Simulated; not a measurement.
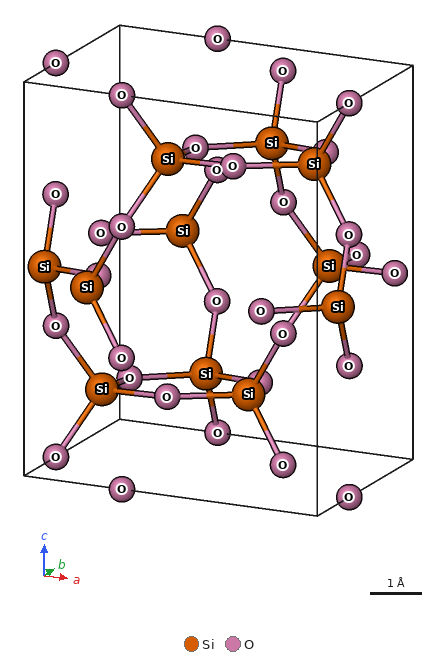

Lattice vibrations of a crystal of SiO2, space group R32 (No. 155), at the zone centre. A ball-and-stick model of the conventional cell (3 times the calculation's cell), seen slightly off an axis. Lengths and directions refer to the drawn axes.

All numbers below come from DFT PBE, scalar-relativistic, plane waves, PAW.

The input:
```yaml
crystal:
  lattice:
    - [4.0200394141, 2.3209708379, 2.6318872082]
    - [-4.0200394141, 2.3209708379, 2.6318872082]
    - [0.0, -4.6419416758, 2.6318872082]
  atoms:
    - { symbol: Si, position: [0.7146837096, 0.2853162904, 0.5] }
    - { symbol: Si, position: [0.5, 0.7146837096, 0.2853162904] }
    - { symbol: Si, position: [0.2853162904, 0.5, 0.7146837096] }
    - { symbol: O, position: [0.3093517584, 0.6906482416, 0.5] }
    - { symbol: O, position: [0.5, 0.3093517584, 0.6906482416] }
    - { symbol: O, position: [0.6906482416, 0.5, 0.3093517584] }
    - { symbol: O, position: [1.0, 0.3340182128, 0.6659817872] }
    - { symbol: O, position: [0.6659817872, 0.0, 0.3340182128] }
    - { symbol: O, position: [0.3340182128, 0.6659817872, 1.0] }
basis:
  ecutwfc: 420
kpoints:
  mp_grid: { grid: [6, 6, 6] }
hamiltonian:
  xc: pbe
scf:
  occupations: { method: gaussian, width: 0.05 }
output:
  eigenvalues: true
phonons:
  method: fd
  supercell: [1, 1, 1]
  amplitude: 0.02
  eigenvectors: true
  dielectric: false
```

Launched with:
```bash
dft run input.yaml --threads 2 --pin off --max-ram 5120MiB --backend cpu --events-out ev --progress --plain --runs-dir out
```

Frequencies are those without the non-analytic (LO–TO) term.

### List the optical modes.

The calculation's cell holds 9 atoms, so there are 24 optical modes, in 16 levels. The optical modes span 5A₂ + 8E + 3A₁. No level is unstable.

| level | symmetry | frequency (cm⁻¹) | activity |
| --- | --- | --- | --- |
| 1 | A₂ | 47 | infrared-active |
| 2 | E | 150 | infrared- and Raman-active |
| 3 | E | 285 | infrared- and Raman-active |
| 4 | A₂ | 319 | infrared-active |
| 5 | A₁ | 339 | Raman-active |
| 6 | E | 360 | infrared- and Raman-active |
| 7 | E | 400 | infrared- and Raman-active |
| 8 | A₂ | 431 | infrared-active |
| 9 | A₁ | 559 | Raman-active |
| 10 | E | 688 | infrared- and Raman-active |
| 11 | E | 783 | infrared- and Raman-active |
| 12 | A₁ | 802 | Raman-active |
| 13 | A₂ | 979 | infrared-active |
| 14 | E | 994 | infrared- and Raman-active |
| 15 | A₂ | 1037 | infrared-active |
| 16 | E | 1116 | infrared- and Raman-active |

The modes drawn as arrows (one member of each degenerate set), 6 of the levels:

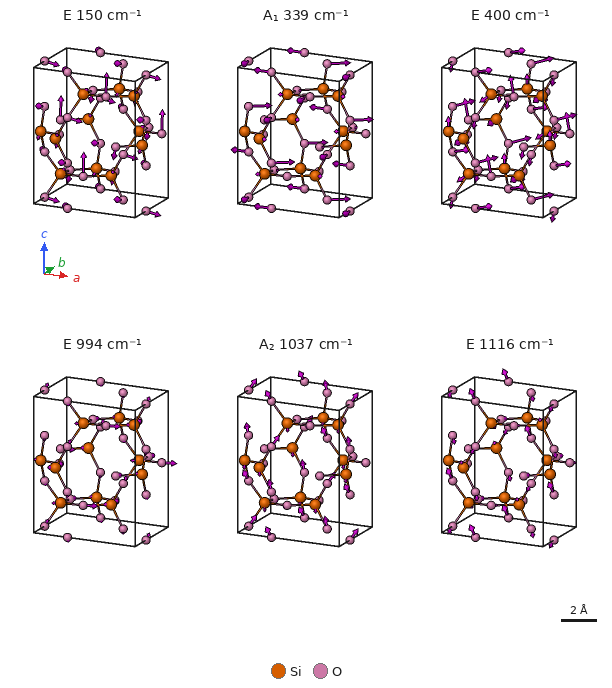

A run of the PBE phonon calculation behind this took 6.3 min on 2 threads of Arm Neoverse N1, with a peak memory of 0.68 GiB. The host was shared with other jobs. The program was a development build.
